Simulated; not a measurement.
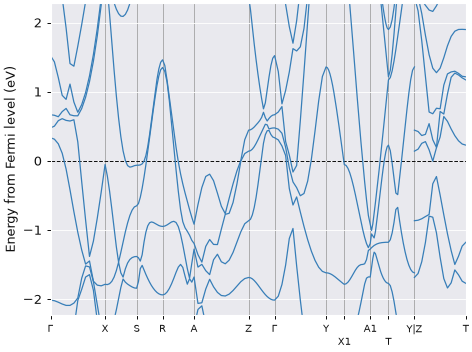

Band structure. Energies are counted from the Fermi level.

Input of the run:

```yaml
crystal:
  lattice:
    - [1.59372522, -2.2546343387, 0.0]
    - [1.59372522, 2.2546343387, 0.0]
    - [0.0, 0.0, 4.4681168022]
  atoms:
    - { symbol: W, position: [0.5, 0.5, 0.5] }
    - { symbol: Ti, position: [0.0, 0.0, 0.0] }
hamiltonian:
  xc: pbesol
  pseudopotentials: { kind: paw }
kpoints:
  mp_grid: { grid: [10, 10, 6] }
  band_path:
    path:
      - [[0.0, 0.0, 0.0], [0.3749150209, 0.3749150209, 0.0], [0.0, 0.5, 0.0], [0.0, 0.5, 0.5], [0.3749150209, 0.3749150209, 0.5], [0.0, 0.0, 0.5], [0.0, 0.0, 0.0], [-0.5, 0.5, 0.0], [-0.3749150209, 0.6250849791, 0.0], [-0.3749150209, 0.6250849791, 0.5], [-0.5, 0.5, 0.5], [-0.5, 0.5, 0.0]]
      - [[0.0, 0.0, 0.5], [-0.5, 0.5, 0.5]]
    npoints: 14
scf:
  occupations: { method: fermi_dirac, width: 0.05 }
  n_extra_bands: 6
output:
  forces: true
  stress: true
  eigenvalues: true
  fatbands: true
  write_density: true
  write_potential: true
  elf: true
  volumetric_format: npy
```

System: TiW, space group Cmmm (No. 65), 2 atoms in the primitive cell.

Level of theory: PBEsol, built-in PAW, no spin polarisation, no spin-orbit coupling, 10×10×6 k mesh, 420 eV cutoff, Fermi-Dirac smearing of 0.05 eV.

**Does this material conduct, going by its bands?**

A metal: bands cross the Fermi level along this path.

**Which levels at Γ lie nearest to the Fermi level?**

At Γ the nearest levels lie 2.02 eV below and 0.33 eV above the Fermi level.

Spin-orbit coupling is left out, which matters for W. The PAW data sets were made with another functional. The cell is at −5 GPa in this functional. The cell comes from a database of computed structures, and whether it is the stable form of this composition wasn't checked. Bands are joined in order of energy, so crossings between the computed points show as kinks or gaps. In reduced coordinates of the cell that was run, X is (0.375, 0.375, 0), S is (0, 0.5, 0), R is (0, 0.5, 0.5), A is (0.375, 0.375, 0.5), Z is (0, 0, 0.5), Y is (−0.5, 0.5, 0), X1 is (−0.375, 0.625, 0), A1 is (−0.375, 0.625, 0.5) and T is (−0.5, 0.5, 0.5).

Timing: the PBEsol band structure behind this (2 atoms in its input) took 10 s of wall time on 2 threads of Intel Xeon at 2.5 GHz (Skylake/Cascade Lake), with a peak memory of 0.42 GiB. Command: `dft run input.yaml --threads 2 --pin off --max-ram 5632MiB --backend cpu --events-out ev --progress --plain --runs-dir out`. The host was shared, and the program was a development build.
